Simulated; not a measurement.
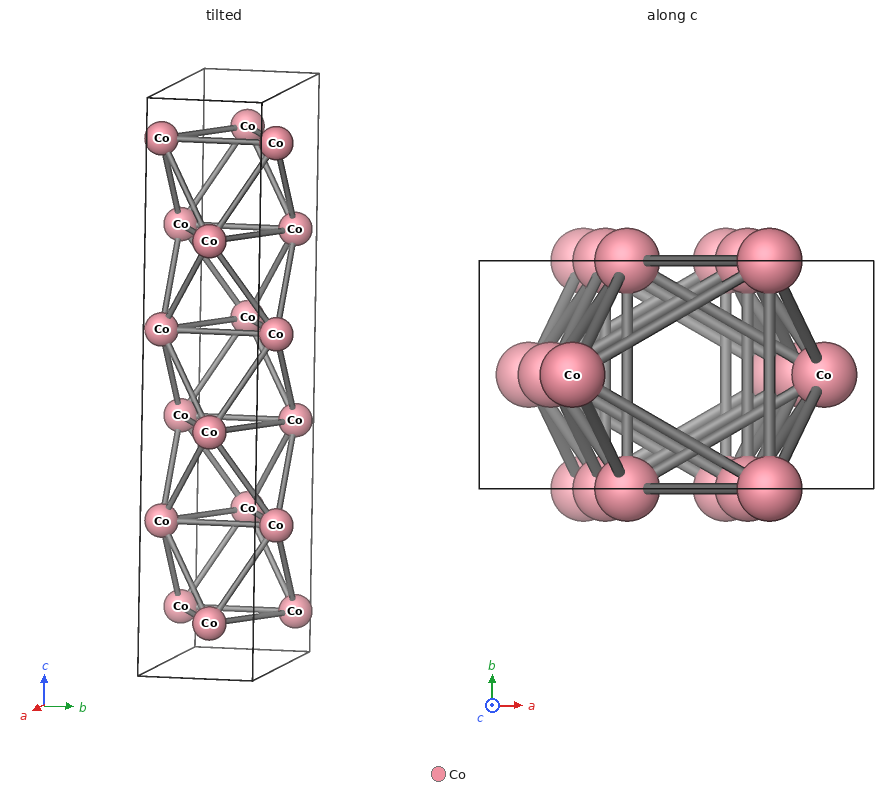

View slightly off an axis and along the c axis, drawn as a ball-and-stick model. The frame is the conventional unit cell; atoms at its boundary are shown with their periodic copies. Cell: a = 4.32 Å, b = 2.49 Å, c = 12.12 Å, α = 90.00°, β = 93.40°, γ = 90.00°.

Provenance: a structure as deposited in the Crystallography Open Database. The cell was then strained or its atoms displaced on purpose. It went into a calculation with the program.

Question: What structure is drawn here?

Answer: The element is cobalt. It is base-centred monoclinic, space group C2/m (No. 12). The cell holds twelve atoms. Co takes three kinds of site: 4i with eleven Co at about 2.4 to 2.5 Å; 4i with twelve Co in an anticuboctahedral arrangement at about 2.5 Å; 4i with twelve Co in an anticuboctahedral arrangement at about 2.5 Å. The bonds build a three-dimensional framework.

Level of theory and settings: DFT PBE, scalar-relativistic, plane waves, PAW, an energy cutoff of 420 eV, k-points about 0.11 Å⁻¹ apart, Gaussian smearing of 0.15 eV, collinear spins.

Question: Which atoms carry magnetic moments in this run, and how do they order?

Answer: The state reached is ferromagnetic. Sizes: Co 1.7 μB; net moment 9.7 μB in the run's cell of 6 atoms.

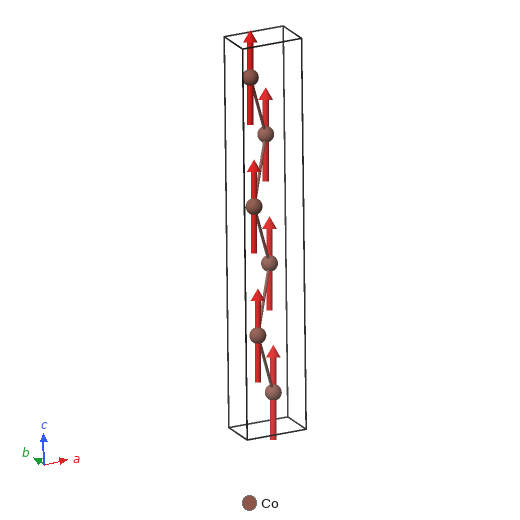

Site moments above 0.25 μB as arrows, small induced ones on non-metal atoms left out (red along the largest or up, blue against, purple across). The run's cell of 6 atoms is drawn, so axes and origin can differ from the first picture.

Question: Predict the gap.

Answer: No gap: in this calculation bands cross the Fermi level.

Question: Has the structure come to rest?

Answer: No. The largest force is 0.43 eV/Å, on Co. The pressure is 1.1 GPa. The stress isn't hydrostatic: its largest component is 2.1 GPa in size.

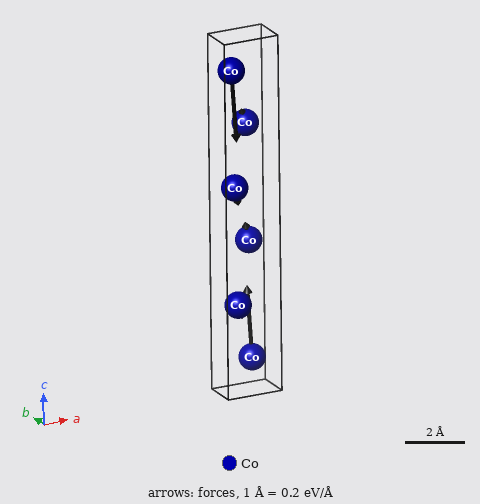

The forces as arrows. The run's cell of 6 atoms is drawn, so axes and origin can differ from the first picture.

The PBE single point behind this (6 atoms in its input) needed 2.2 min on 2 threads of AMD EPYC 9R45 (Zen 5), with a peak memory of 4.3 GiB. Launch command: `dft run input.yaml --threads 2 --pin off --max-ram 5120MiB --backend cpu --events-out ev --progress --plain --runs-dir out`. The host was shared, so the time is rough. The program was a development build.
